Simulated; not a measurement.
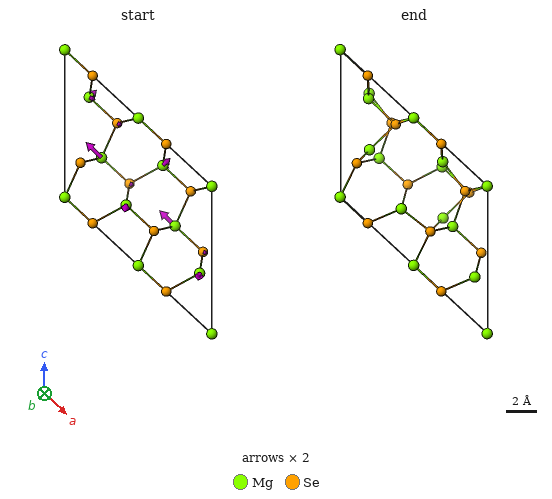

The structure of a defect cell of composition Mg₈Se₇ (cell charge +2) before (left) and after (right) a relaxation, at one scale. The purple arrows give the displacements, 2 times their true length.

A ball-and-stick model of the conventional cell (2 times the calculation's cell) (origin shifted), seen along the b axis. Lengths and directions refer to the drawn axes.

Case: Se vacancy, atoms relaxed.

These are results of DFT PBEsol, scalar-relativistic, plane waves, PAW, not measurements.

Input file:
```yaml
crystal:
  lattice:
    - [2.1100462973, -3.6547073932, 6.7830334169]
    - [2.1100462973, -3.6547073932, -6.7830334169]
    - [4.2200925945, 7.3094147865, 0.0]
  atoms:
    - { symbol: Mg, position: [0.9154707907, 0.4178625426, 0.3333333333] }
    - { symbol: Mg, position: [0.4154707907, 0.9178625426, 0.3333333333] }
    - { symbol: Mg, position: [0.9154707907, 0.4178625426, 0.8333333333] }
    - { symbol: Mg, position: [0.4154707907, 0.9178625426, 0.8333333333] }
    - { symbol: Mg, position: [0.8321374574, 0.8345292093, 0.1666666667] }
    - { symbol: Mg, position: [0.3321374574, 0.3345292093, 0.1666666667] }
    - { symbol: Mg, position: [0.8321374574, 0.8345292093, 0.6666666667] }
    - { symbol: Mg, position: [0.3321374574, 0.3345292093, 0.6666666667] }
    - { symbol: Se, position: [0.6053625426, 0.7279707907, 0.3333333333] }
    - { symbol: Se, position: [0.1053625426, 0.2279707907, 0.8333333333] }
    - { symbol: Se, position: [0.6053625426, 0.7279707907, 0.8333333333] }
    - { symbol: Se, position: [0.5220292093, 0.1446374574, 0.1666666667] }
    - { symbol: Se, position: [0.0220292093, 0.6446374574, 0.1666666667] }
    - { symbol: Se, position: [0.5220292093, 0.1446374574, 0.6666666667] }
    - { symbol: Se, position: [0.0220292093, 0.6446374574, 0.6666666667] }
total_charge: 2
basis:
  ecutwfc: 420
kpoints:
  mp_grid: { grid: [4, 4, 4] }
hamiltonian:
  xc: pbesol
scf:
  occupations: { method: gaussian, width: 0.05 }
output:
  forces: true
  stress: true
  eigenvalues: true
relax:
  adjacent_minimum: "off"
  f_tol: 0.02
  max_steps: 50
```

Run as
```bash
dft run input.yaml --threads 4 --pin off --max-ram 9216MiB --backend cpu --events-out ev --progress --plain --runs-dir out
```

What changed between the two?

Answer. Over 6 geometry steps the energy falls by 1.321 eV per cell of the calculation. The largest force component goes from 1.4 to 0.0036 eV/Å. The largest move is that of Mg1, 0.76 Å along −a. Largest moves by element: Mg 0.76 Å, Se 0.19 Å. The lattice vectors keep their values. Near-neighbour distances that change, for instance: Mg1–Se15 2.569 → 2.472 Å, Mg5–Se11 2.569 → 2.487 Å, Mg8–Se14 2.576 → 2.502 Å, Mg5–Se13 2.576 → 2.510 Å. Among the angles between lasting bonds that change: Mg1–Se12–Mg6 108.5° → 86.7°, Mg5–Se11–Mg8 110.4° → 92.3°, Mg2–Se14–Mg8 108.5° → 123.3°.

Limits of the set-up: the periodic images lie only 8.0 Å apart, so the values are limited by the cell's size; the cell is charged, on a uniform background, and energies carry no finite-size correction.

Timing: the PBEsol relaxation behind this (15 atoms in its input) took 4.1 min of wall time on 4 threads of Arm Neoverse V1, with a peak memory of 1.7 GiB. The host was shared, so the time is rough. The program was a development build.
